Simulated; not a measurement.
Ta: several calculations on one system

Part 1: Relaxation

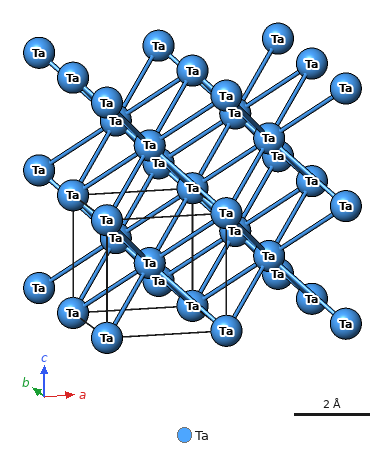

This is the input geometry for a relaxation of crystalline Ta (set up in I4/mmm). A ball-and-stick model of the cell of the calculation, repeated 2 × 2 × 2 with one cell outlined, seen slightly off an axis.

Case: biaxial strain in the a-b plane of +2.0 %; c and atoms relaxed.

Level of theory: DFT PBEsol, scalar-relativistic, plane waves, PAW.

Input file:
```yaml
crystal:
  lattice:
    - [3.3460917286, 0.0, 0.0]
    - [0.0, 3.3460917286, 0.0]
    - [0.0, 0.0, 3.2411163018]
  atoms:
    - { symbol: Ta, position: [0.0, 0.0, 0.0] }
    - { symbol: Ta, position: [0.5, 0.5, 0.5] }
basis:
  ecutwfc: 420
kpoints:
  mp_grid: { grid: [16, 16, 16] }
hamiltonian:
  xc: pbesol
scf:
  occupations: { method: gaussian, width: 0.1 }
output:
  forces: true
  stress: true
  eigenvalues: true
relax:
  adjacent_minimum: "off"
  f_tol: 0.008
  max_steps: 40
  cell: { stress_tol: 0.015, fix: [a, b, gamma] }
```

Run as
```bash
dft run input.yaml --threads 1 --pin off --max-ram 2560MiB --backend cpu --events-out ev --progress --plain --runs-dir out
```

> What does the optimiser find from here?

The energy falls by 3.5 meV per cell of the calculation in 2 accepted moves (4 points after the start). All forces vanish by symmetry, so only the cell relaxes. The pressure goes from −5.16 to −3.03 GPa. The line search rejected the trial step at point 1 of the run, counted from 0. The SCF was repeated once at an unchanged geometry on a basis and grid sized afresh for the cell, which shifted the energy by 0.1 meV per cell of the calculation at most. The atoms keep their places relative to the cell (all moves are under 0.005 Å). The drawn cell changes as follows: a = b unchanged at 3.346 Å, c 3.241 → 3.206 Å (−1.1 %); the volume changes by −1.1 %. Some distances before and after: Ta1–Ta1 3.241 → 3.206 Å, Ta1–Ta2 2.868 → 2.858 Å. The space group stays I4/mmm (No. 139). The run took 44 s on 1 thread of Intel(R) Xeon(R) Platinum 8488C (Sapphire Rapids) (shared host), peak memory 0.56 GiB.

Step by step:

```
step  E − E(0), meV/atom  pressure, GPa  volume, Å³/atom                      note
   0                0.00          -5.16           18.144                          
   1                6.04           1.89           17.542                  rejected
   2               -1.83          -3.07           17.954                          
   3               -1.83          -3.02           17.951                          
   4               -1.77          -3.03           17.951  same geometry, new basis
```

After the run, drawn alike:

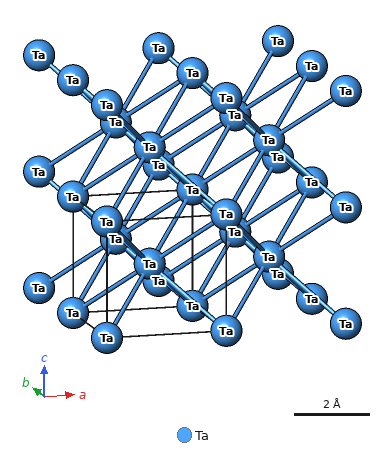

Part 2: Relaxation

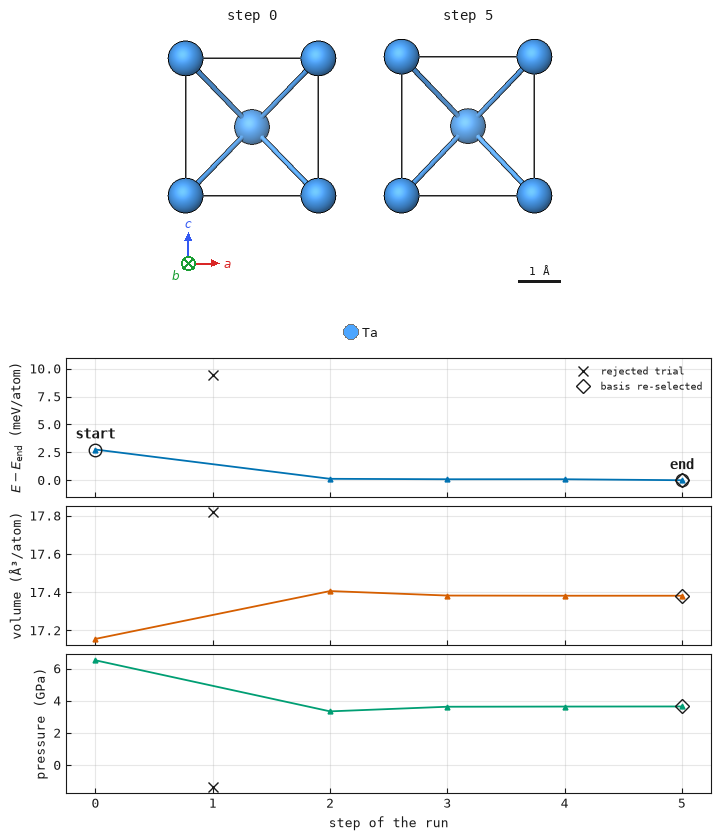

First and last geometry of a relaxation of solid Ta (set up in I4/mmm), with the history of the run. A ball-and-stick model of the cell of the calculation, seen along the b axis.

Case: biaxial strain in the a-b plane of -2.0 %; c and atoms relaxed.

Computed with DFT PBEsol, scalar-relativistic, plane waves, PAW. (plane-wave cutoff 420 eV; k-point mesh 16 × 16 × 16; occupations gaussian; smearing width 0.1 eV; no spin polarisation; cell relaxed at fixed a, b, gamma; force threshold 0.008 eV/Å; at most 40 steps)

Q: Did the run converge, and what did it change?

A: It converged. After 3 accepted moves (5 points after the start) the energy has fallen by 2.7 meV per atom. All forces vanish by symmetry, so only the cell relaxes. The pressure goes from 6.51 to 3.64 GPa. The line search rejected the trial step at point 1 of the run, counted from 0. At 1 point the geometry stayed and the basis and grid were re-selected for the new cell (energy shift of 0.1 meV per atom at most each time). No atom moves by more than 0.005 Å relative to the cell. Cell: a = b unchanged at 3.215 Å, c 3.320 → 3.364 Å (+1.3 %). Volume +1.3 %. Among the contacts that change: Ta–Ta 3.320 → 3.364 Å, Ta–Ta 2.815 → 2.828 Å. The space group stays I4/mmm (No. 139).

```csv
step,"E − E(0), meV/atom","pressure, GPa","volume, Å³/atom",note
0,0.00,6.51,17.156,
1,6.71,-1.36,17.819,rejected
2,-2.62,3.34,17.406,
3,-2.66,3.63,17.383,
4,-2.66,3.64,17.382,
5,-2.75,3.64,17.382,"same geometry, new basis"
```

Part 3: A change

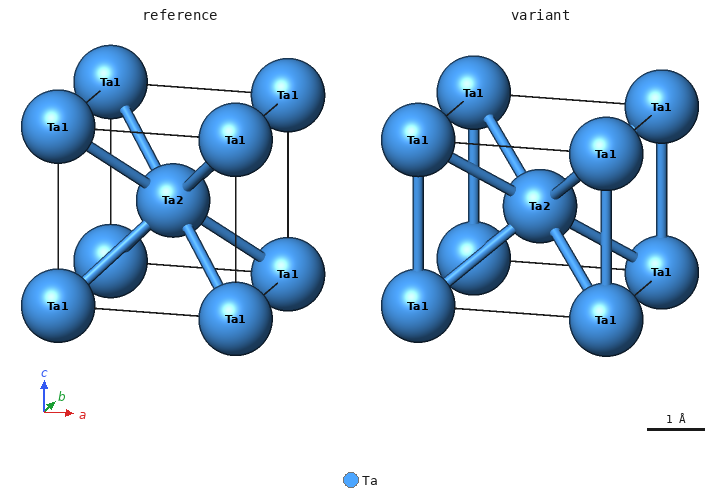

Left: a crystal of Ta (set up in Im-3m). Right: the same structure after one change, at the same scale. The picture is a ball-and-stick view of the cell of the calculation, seen slightly off an axis.

Level of theory: DFT PBEsol, scalar-relativistic, plane waves, PAW. Settings: plane-wave cutoff 420 eV; k-point mesh 16 × 16 × 16; occupations gaussian; smearing width 0.1 eV; no spin polarisation.

Which change leads from the left to the right?

Answer. Biaxial strain in the a–b plane, +6.0 %, is applied. The c axis and the atoms are relaxed.

What does the change do?

Answer. The drawn cell changes as follows: a = b 3.280 → 3.477 Å (+6.0 %), c 3.280 → 3.037 Å (−7.4 %); the volume changes by +4.0 %. The atoms keep their places relative to the cell (all moves are under 0.005 Å). Some distances before and after: Ta–Ta 3.280 → 3.037 Å, Ta–Ta 2.841 → 2.890 Å. The space group (tolerance 0.01 Å) goes from Im-3m (No. 229) to I4/mmm (No. 139). Energy change: +69.3 meV per atom. The pressure goes from 0.2 to −6.0 GPa. The principal stresses (compression positive) are 0.0 GPa along c and −8.9 GPa across it.
